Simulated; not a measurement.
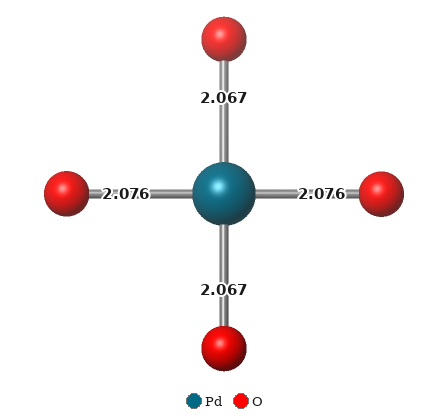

The surroundings of site Pd1 (at 0.000, 0.000, 0.000) in Ba$_{2}$PdO$_{3}$ (Immm), with bond lengths in Å.

The cell is taken from coordinates from a relaxation with the program, DFT PBE, scalar-relativistic, plane waves, PAW.

```xyz
12
Lattice="3.8732 0.0000 0.0000 0.0000 4.1337 0.0000 0.0000 0.0000 13.3726" Properties=species:S:1:pos:R:3 pbc="T T T"
Ba    0.0000    0.0000    8.6308
Ba    1.9366    2.0669   11.4281
Pd    0.0000    0.0000    0.0000
O     0.0000    2.0669    0.0000
O     0.0000    0.0000   11.2971
O     1.9366    2.0669    8.7618
Ba    1.9366    2.0669    1.9445
Ba    0.0000    0.0000    4.7418
Pd    1.9366    2.0669    6.6863
O     1.9366    0.0000    6.6863
O     1.9366    2.0669    4.6108
O     0.0000    0.0000    2.0755
```

Bond valence s = exp((R0 − d)/b), R0 fitted to published crystal structures with b = 0.37 Å; R0 in Å: Pd2+–O 1.747.

**Calculate the bond-valence sum of Pd1 from the bonds drawn.**

2 × 0.421 + 2 × 0.411 = 1.66 v.u., against a formal valence of 2: underbonded (bonds long for this ion) by 0.34.

Further R0 (Å): Ba2+–O 2.279.

**And over the whole structure?**

| site | x, y, z | formal valence | bond-valence sum | difference |
| --- | --- | --- | --- | --- |
| Ba1 | 0.000, 0.000, 0.645 | +2 | 1.82 | -0.18 |
| Pd1 | 0.000, 0.000, 0.000 | +2 | 1.67 | -0.33 |
| O1 | 0.000, 0.500, 0.000 | −2 | 1.99 | -0.01 |
| O2 | 0.000, 0.000, 0.845 | −2 | 1.66 | -0.34 |

These sums include all anions within 5 Å. The global instability index (root mean square of the differences over all atoms) is 0.26 v.u.: above 0.2, which by the usual rule of thumb marks a strained structure, or a parameter that doesn't suit the bond. Cells relaxed with PBE tend to have slightly long bonds, which would lower such sums; a cell held at other lengths needn't follow.

A run of the PBE cell relaxation behind this (6 atoms in its input) took 8.5 min (wall time) on one thread of Intel Xeon Platinum 8259CL (Skylake/Cascade Lake), with a peak memory of 1 GiB. Command: `dft run input.yaml --threads 1 --pin off --max-ram 3072MiB --backend cpu --events-out ev --progress --plain --runs-dir out`. The host was shared, so the time is rough. The program was a development build.
